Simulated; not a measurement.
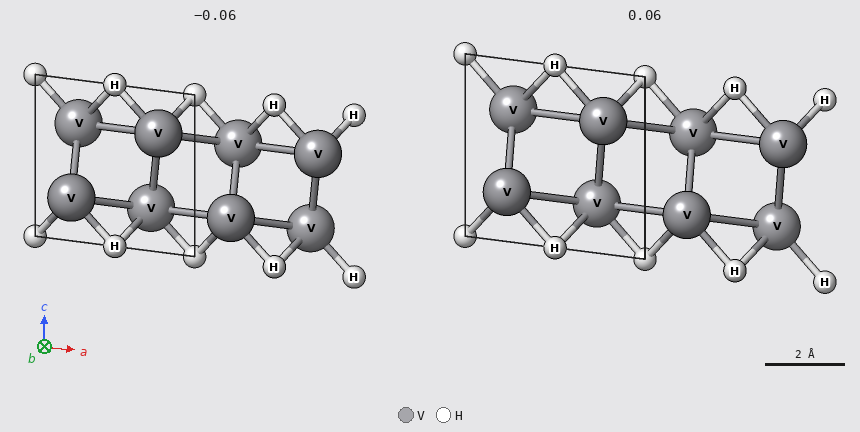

Crystalline V2H (set up in C2/m), under equal strain along all axes (cell held, atoms relaxed), with energies (extrapolated to zero smearing) counted from the relaxed crystal, which is the row at zero. The picture shows the first and the last member. A ball-and-stick model of the cell of the calculation, repeated 2 × 1 × 1 with one cell outlined, seen along the b axis.

Computed with an electronic-structure code: DFT PBEsol, scalar-relativistic, plane waves, PAW. Settings: plane-wave cutoff 420 eV; k-point mesh 8 × 12 × 8; occupations gaussian; smearing width 0.1 eV; no spin polarisation; atoms relaxed in a fixed cell; force threshold 0.008 eV/Å.

| strain | energy (meV/atom) | a (Å) | b (Å) | c (Å) |
| --- | --- | --- | --- | --- |
| −0.06 | 231.72 | 4.116 | 2.744 | 4.140 |
| −0.04 | 96.42 | 4.204 | 2.803 | 4.228 |
| −0.02 | 22.49 | 4.291 | 2.861 | 4.316 |
| 0.0 | 0.00 | 4.379 | 2.919 | 4.404 |
| 0.02 | 20.59 | 4.467 | 2.978 | 4.492 |
| 0.04 | ? | ? | ? | ? |
| 0.06 | 162.98 | 4.642 | 3.095 | 4.668 |

> Fill in the missing row.

A parabola through three neighbouring rows (0.0, 0.02, 0.06) gives, with Lagrange weights, (−0.3333)(0.00) + (1.0000)(20.59) + (0.3333)(162.98) = 74.91 meV/atom. The calculation gives 76.99 meV/atom (a = 4.554 Å, b = 3.036 Å, c = 4.580 Å). The estimate is 2.08 meV/atom too low. From the first member to the last: V–V 2.710 → 3.115 Å, V–V 2.850 → 3.216 Å, V–V 2.631 → 2.995 Å.

The whole series:

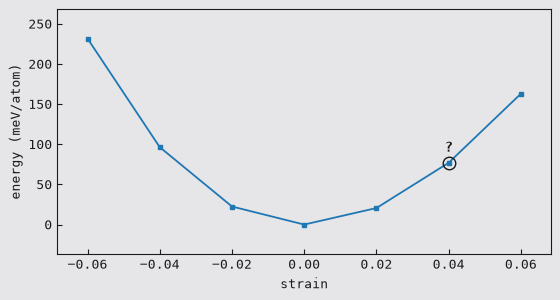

Wall-clock times with 6 atoms in the input, where recorded: PBEsol single point, 15 s; PBEsol relaxation (6 runs), 30 to 81 s each. They ran on one thread (processor not recorded). This isn't a like-for-like benchmark. The program was a development build.
